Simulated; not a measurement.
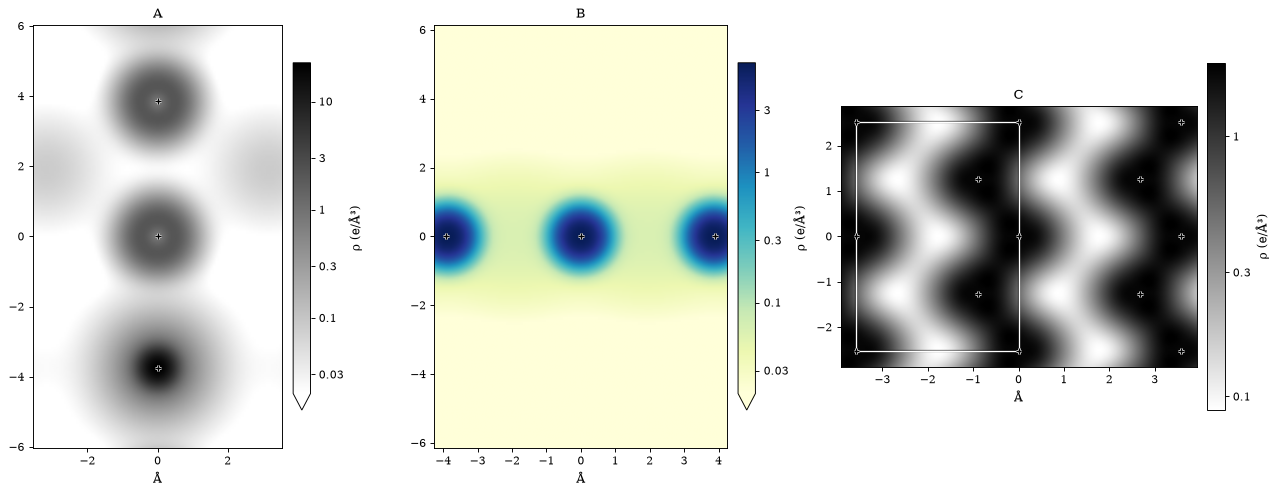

The valence pseudo-density of 3 systems, each on a plane through atoms (crosses mark nuclei in the plane).

Method: DFT PBE, scalar-relativistic, plane waves, PAW.

System 1: C, the (101) plane of the conventional cell. Space group Fd-3m.

System 2: Rb3Sb, the (100) plane of the conventional cell. Space group P6₃/mmc; a structure from a database of computed crystals, not necessarily the ambient phase.

```cif
data_structure
_symmetry_space_group_name_H-M 'P 1'
_symmetry_Int_Tables_number 1
_cell_length_a 6.4211
_cell_length_b 6.4211
_cell_length_c 11.3755
_cell_angle_alpha 90.000
_cell_angle_beta 90.000
_cell_angle_gamma 120.000
_cell_volume 406.18
loop_
_atom_site_label
_atom_site_type_symbol
_atom_site_fract_x
_atom_site_fract_y
_atom_site_fract_z
_atom_site_occupancy
Rb1 Rb 0.00000 0.00000 0.25000 1
Rb2 Rb 0.00000 0.00000 0.75000 1
Rb3 Rb 0.33333 0.66667 0.58060 1
Rb4 Rb 0.66667 0.33333 0.08060 1
Rb5 Rb 0.66667 0.33333 0.41940 1
Rb6 Rb 0.33333 0.66667 0.91940 1
Sb1 Sb 0.33333 0.66667 0.25000 1
Sb2 Sb 0.66667 0.33333 0.75000 1
```

System 3: Ca (slab), the (010) plane of the calculation cell, a cut from vacuum to vacuum. 

```
Ca
1.0
     3.90662    0.00000    0.00000
     0.00000    5.52479    0.00000
     0.00000    0.00000   18.90662
Ca
3
Direct
  0.50000 0.50000 0.39669
  0.00000 0.00000 0.50000
  0.50000 0.50000 0.60331
```

**Match each panel to its system.**

Panel A is system 2, Rb3Sb: the plane holds Rb and Sb. Rb–Sb (3.76 Å): the density is about 0.08 e/Å³ at the midpoint, with its minimum of 0.07 e/Å³ about 1.7 Å from Rb. Panel B is system 3, Ca: the plane holds Ca. Ca–Ca (3.91 Å): ρ is about 0.06 e/Å³ halfway. Panel C is system 1, C: the plane holds C. C–C (1.55 Å): ρ is about 1.6 e/Å³ halfway.

Wall time of the runs: PBE cell relaxation (2 runs, 2 to 8 atoms), 3.3 to 25 s each on 1 to 4 threads; PBE single point (3 atoms), 17 s on one thread. They ran on various Arm Neoverse and Intel Xeon processors. Launch command of the longest: `dft run input.yaml --threads 4 --pin off --max-ram 10240MiB --backend cpu --events-out ev --progress --plain --runs-dir out`. Each time covers all that its run computed. The hosts were shared, and the program was a development build.
